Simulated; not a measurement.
**Single-point calculation of BaTiO$_{3}$ (part 1 of 2)**

The run: single-point calculation of BaTiO$_{3}$ (P4mm, 40 atoms in the cell). Method and program: DFT PBE, scalar-relativistic, plane waves, PAW, no spin polarisation.

The structure derives from an entry of the Crystallography Open Database.

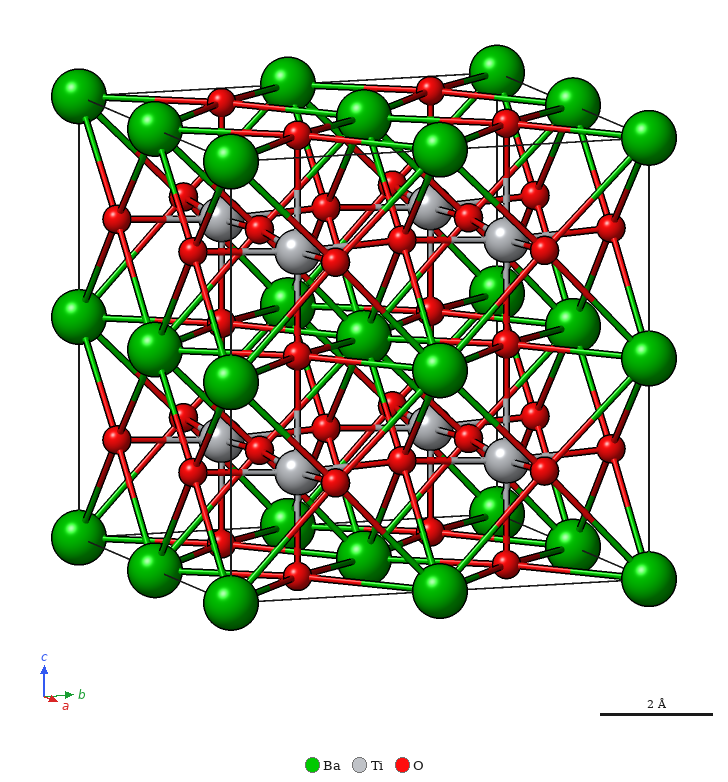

**Figure 1.** The structure (ball-and-stick view of the cell of the calculation, seen slightly off an axis). An atom can appear more than once, as a periodic image.

Key numbers:

- outcome: converged
- space group (tolerance 0.01 Å): P4mm (99)
- electrons treated: 320
- free energy: −81276.5436 eV
- Fermi energy: 11.217 eV
- gap on the k-point mesh: 1.83 eV
- largest force (length of the vector): 0.341 eV/Å
- hardware: 4 threads of Intel Xeon @ 2.90GHz (Ice Lake), 32 GiB of memory available, shared host
- wall time: 9.4 s (CPU time 34 s)
- peak memory: 2.5 GiB

Input:
```yaml
crystal:
  lattice:
    - [7.9996, 0.0, 0.0]
    - [0.0, 7.9996, 0.0]
    - [0.0, 0.0, 8.036]
  atoms:
    - { symbol: Ba, position: [0.0, 0.0, 0.0] }
    - { symbol: Ba, position: [0.0, 0.0, 0.5] }
    - { symbol: Ba, position: [0.0, 0.5, 0.0] }
    - { symbol: Ba, position: [0.0, 0.5, 0.5] }
    - { symbol: Ba, position: [0.5, 0.0, 0.0] }
    - { symbol: Ba, position: [0.5, 0.0, 0.5] }
    - { symbol: Ba, position: [0.5, 0.5, 0.0] }
    - { symbol: Ba, position: [0.5, 0.5, 0.5] }
    - { symbol: Ti, position: [0.25, 0.25, 0.245] }
    - { symbol: Ti, position: [0.25, 0.25, 0.745] }
    - { symbol: Ti, position: [0.25, 0.75, 0.245] }
    - { symbol: Ti, position: [0.25, 0.75, 0.745] }
    - { symbol: Ti, position: [0.75, 0.25, 0.245] }
    - { symbol: Ti, position: [0.75, 0.25, 0.745] }
    - { symbol: Ti, position: [0.75, 0.75, 0.245] }
    - { symbol: Ti, position: [0.75, 0.75, 0.745] }
    - { symbol: O, position: [0.25, 0.25, 0.0095] }
    - { symbol: O, position: [0.25, 0.25, 0.5095] }
    - { symbol: O, position: [0.25, 0.75, 0.0095] }
    - { symbol: O, position: [0.25, 0.75, 0.5095] }
    - { symbol: O, position: [0.75, 0.25, 0.0095] }
    - { symbol: O, position: [0.75, 0.25, 0.5095] }
    - { symbol: O, position: [0.75, 0.75, 0.0095] }
    - { symbol: O, position: [0.75, 0.75, 0.5095] }
    - { symbol: O, position: [0.25, 0.0, 0.2585] }
    - { symbol: O, position: [0.25, 0.0, 0.7585] }
    - { symbol: O, position: [0.25, 0.5, 0.2585] }
    - { symbol: O, position: [0.25, 0.5, 0.7585] }
    - { symbol: O, position: [0.75, 0.0, 0.2585] }
    - { symbol: O, position: [0.75, 0.0, 0.7585] }
    - { symbol: O, position: [0.75, 0.5, 0.2585] }
    - { symbol: O, position: [0.75, 0.5, 0.7585] }
    - { symbol: O, position: [0.0, 0.25, 0.2585] }
    - { symbol: O, position: [0.0, 0.25, 0.7585] }
    - { symbol: O, position: [0.0, 0.75, 0.2585] }
    - { symbol: O, position: [0.0, 0.75, 0.7585] }
    - { symbol: O, position: [0.5, 0.25, 0.2585] }
    - { symbol: O, position: [0.5, 0.25, 0.7585] }
    - { symbol: O, position: [0.5, 0.75, 0.2585] }
    - { symbol: O, position: [0.5, 0.75, 0.7585] }
basis:
  ecutwfc: 420
  fft_grid_basis: typed
kpoints:
  mp_grid: { grid: [2, 2, 2] }
hamiltonian:
  xc: pbe
  pseudopotentials: { kind: paw }
scf:
  occupations: { method: gaussian, width: 0.05 }
output:
  forces: true
  stress: false
  eigenvalues: true
  bader: false
  write_density: true
  volumetric_format: npy
```

Run as:
```bash
dft run input.yaml --threads 4 --pin off --max-ram 10240MiB --backend cpu --events-out ev --progress --plain --runs-dir out
```

Output:
```
Engine: dft, x86_64-unknown-linux-gnu
Pseudopotentials: kind: paw
Pseudopotential: Ba, paw, valence charge 10, recommended cutoff 420 eV (normal), Ba.paw
Pseudopotential: Ti, paw, valence charge 12, recommended cutoff 420 eV (normal), Ti.paw
Pseudopotential: O, paw, valence charge 6, recommended cutoff 420 eV (normal), O.paw
Functional definition: PBE
  parameter kappa = 0.804
  parameter beta = 0.06672455060314922
  exchange = pbe_x(kappa = kappa, mu = beta*pi^2/3)
  correlation = pbe_c(beta = beta)
Crystal: 40 atoms, lattice volume = 514.253 Å³
Basis set: ecut = 420 eV, 10011 PW (Γ), exchange–correlation on 108×108×108 points (8 copies of the dense FFT grid, shifted against one another)
Bands: 200, of which v1, the nominal top of the filled ones, is band 160 counted from 1 (159 counted from 0)
Symmetry: 64 space group operations
Space group: P4mm (ITA 99), of the structure as read, at distance tolerance 8.0e-5 Å
k-points: 6 of 8
Non-local potential: Ba, projectors of the file, l = 0: 3, l = 1: 2, l = 2: 2, l = 3: 2
Non-local potential: Ti, projectors of the file, l = 0: 3, l = 1: 2, l = 2: 3, l = 3: 1
Non-local potential: O, projectors of the file, l = 0: 2, l = 1: 2, l = 2: 1
PAW form: soft (Blöchl's): semilocal exchange-correlation on the pseudo side does not see the compensation charge
PAW one-centre angular grid: Ba, 194 points (default); XC on 64 Gauss nodes
PAW one-centre angular grid: Ti, 590 points (default); XC on 64 Gauss nodes
PAW one-centre angular grid: O, 110 points (default); XC on 64 Gauss nodes
Initial density: superposition of atomic densities (neutral atoms: chi_scale 0, normalization atom), corrected by the library's trained network
Initial wavefunctions: pseudopotential atomic-orbital guess
Functional: x = pbe(κ = 0.804, μ = 0.2195149727645171), c = pbe(β = 0.06672455060314922)
SCF iter   1: F=—  HF=-81276.547948 eV  |F-HF|=—  |Δ(HF+E_count)|=         —  Δρ=1.27e-3  dr2=4.39e-3  ethr=1.77e-3  ⟨swp⟩=5.3  Hψ=4799  notcnv=0  defer=27
preconditioner: auto → Resta (q_TF=auto, 2.521 Å⁻¹)  ε∞=5.9  [insulator: Δε(μ)=1.818 eV  Ē_g=11.828 eV  σ=0.050 eV  W_gap=1.00  n_scr=146 (ndim 8)  ℏωp=26.2 eV  f_vac=0.000  D(μ)=0.00/eV (n_scr^D=0)  ε∞_Penn≈5.9]
SCF iter   2: F=—  HF=-81276.547370 eV  |F-HF|=—  |Δ(HF+E_count)|=   5.78e-4  Δρ=6.40e-4  dr2=8.26e-4  ethr=1.37e-6  ⟨swp⟩=2.0  Hψ=2312  notcnv=0  defer=54
SCF iter   3: F=—  HF=-81276.548697 eV  |F-HF|=—  |Δ(HF+E_count)|=   1.33e-3  Δρ=1.07e-4  dr2=8.79e-5  ethr=2.58e-7  ⟨swp⟩=2.3  Hψ=1827  notcnv=0  defer=8
automatic band count: iteration 3 solves 186 bands in place of 200: the levels show a gap, and the empty bands left out lie too high to hold charge; the band table lists the bands solved (type scf.n_extra_bands for more)
SCF iter   4: F=—  HF=-81276.543640 eV  |F-HF|=—  |Δ(HF+E_count)|=   5.06e-3  Δρ=6.03e-5  dr2=2.83e-5  ethr=2.75e-8  ⟨swp⟩=2.0  Hψ=1956  notcnv=0  defer=8
SCF iter   5: F=—  HF=-81276.543638 eV  |F-HF|=—  |Δ(HF+E_count)|=   1.77e-6  Δρ=2.30e-5  dr2=4.01e-6  ethr=8.83e-9  ⟨swp⟩=2.0  Hψ=1341  notcnv=0  defer=8
SCF iter   6: F=-81276.543637 eV  HF=-81276.543637 eV  |F-HF|=3.04e-8  |Δ(HF+E_count)|=   6.99e-7  Δρ=6.56e-6  dr2=8.85e-8  ethr=3.13e-11  ⟨swp⟩=8.2  Hψ=5692  notcnv=0
SCF 1 converged in 6 iterations: F = -81276.543637 eV  dr2 = 8.85e-8
  greatest PAW one-centre occupation: 0.999 electrons in one spin orbital (limit 2), on the Ti atom at site 15 (counted from 0), in its partial waves of l = 0
SCF converged after 6 iterations
Free energy (F): -81276.543637 eV
Harris-Foulkes:  -81276.543637 eV  (|F-HF|=3.04e-8)
Internal energy: -81276.543637 eV  (E = F + TS)
E sigma→0 (E₀):  -81276.543637 eV
Fermi energy:    11.217253 eV
--- Per-component energies (eV) ---
  E_band       = -1130.594478
  E_kinetic    = 7761.541641
  E_local      = -16814.455410  (includes V_loc(G=0)·N_el)
  E_nonlocal   = 1628.350677
  E_hartree    = 6567.655573
  E_xc         = -3932.322872
  E_vxc        = -4369.891956  (∫ρ·V_xc dr)
  E_paw        = -53956.349075  (= ΣΔE_a)
  E_vpaw       = -2471.505859  (= ΣTr[D̂ρ^β])
  E_aug_tail   = 0.059335  (compensation charges beyond the density's cutoff)
  E_ewald      = -22531.023507
  E_smearing   = -0.000000  (= −TS)
  E_closure    = 0.000000  (closes the sum)
  Σ components = -81276.543637   (vs F -81276.543637, Δ=0.00e0)
--- Forces (eV/Å), atoms counted from 1 ---
  atom   1  Ba     0.00000000    -0.00000000     0.03839969
  atom   2  Ba     0.00000000    -0.00000000     0.03839969
  atom   3  Ba     0.00000000    -0.00000000     0.03839969
  atom   4  Ba     0.00000000    -0.00000000     0.03839969
  atom   5  Ba     0.00000000    -0.00000000     0.03839969
  atom   6  Ba     0.00000000     0.00000000     0.03839969
  atom   7  Ba     0.00000000     0.00000000     0.03839969
  atom   8  Ba     0.00000000     0.00000000     0.03839969
  atom   9  Ti    -0.00000000     0.00000000    -0.23221876
  atom  10  Ti    -0.00000000     0.00000000    -0.23221876
  atom  11  Ti    -0.00000000     0.00000000    -0.23221876
  atom  12  Ti    -0.00000000     0.00000000    -0.23221876
  atom  13  Ti    -0.00000000     0.00000000    -0.23221876
  atom  14  Ti    -0.00000000     0.00000000    -0.23221876
  atom  15  Ti    -0.00000000     0.00000000    -0.23221876
  atom  16  Ti    -0.00000000     0.00000000    -0.23221876
  atom  17  O      0.00000000    -0.00000000     0.34148587
  atom  18  O      0.00000000    -0.00000000     0.34148587
  atom  19  O      0.00000000    -0.00000000     0.34148587
  atom  20  O      0.00000000    -0.00000000     0.34148587
  atom  21  O      0.00000000    -0.00000000     0.34148587
  atom  22  O      0.00000000     0.00000000     0.34148587
  atom  23  O      0.00000000    -0.00000000     0.34148587
  atom  24  O      0.00000000    -0.00000000     0.34148587
  atom  25  O     -0.00000000    -0.00000000    -0.07382627
  atom  26  O     -0.00000000    -0.00000000    -0.07382627
  atom  27  O     -0.00000000    -0.00000000    -0.07382627
  atom  28  O     -0.00000000    -0.00000000    -0.07382627
  atom  29  O     -0.00000000    -0.00000000    -0.07382627
  atom  30  O     -0.00000000    -0.00000000    -0.07382627
  atom  31  O     -0.00000000    -0.00000000    -0.07382627
  atom  32  O     -0.00000000    -0.00000000    -0.07382627
  atom  33  O     -0.00000000    -0.00000000    -0.07382627
  atom  34  O     -0.00000000     0.00000000    -0.07382627
  atom  35  O     -0.00000000     0.00000000    -0.07382627
  atom  36  O     -0.00000000     0.00000000    -0.07382627
  atom  37  O     -0.00000000    -0.00000000    -0.07382627
  atom  38  O     -0.00000000     0.00000000    -0.07382627
  atom  39  O     -0.00000000     0.00000000    -0.07382627
  atom  40  O     -0.00000000     0.00000000    -0.07382627
  max |Σ_I F_I| component: 1.14e-4 eV/Å
--- Band table (eV; the first three rows and the last of 6) ---
```
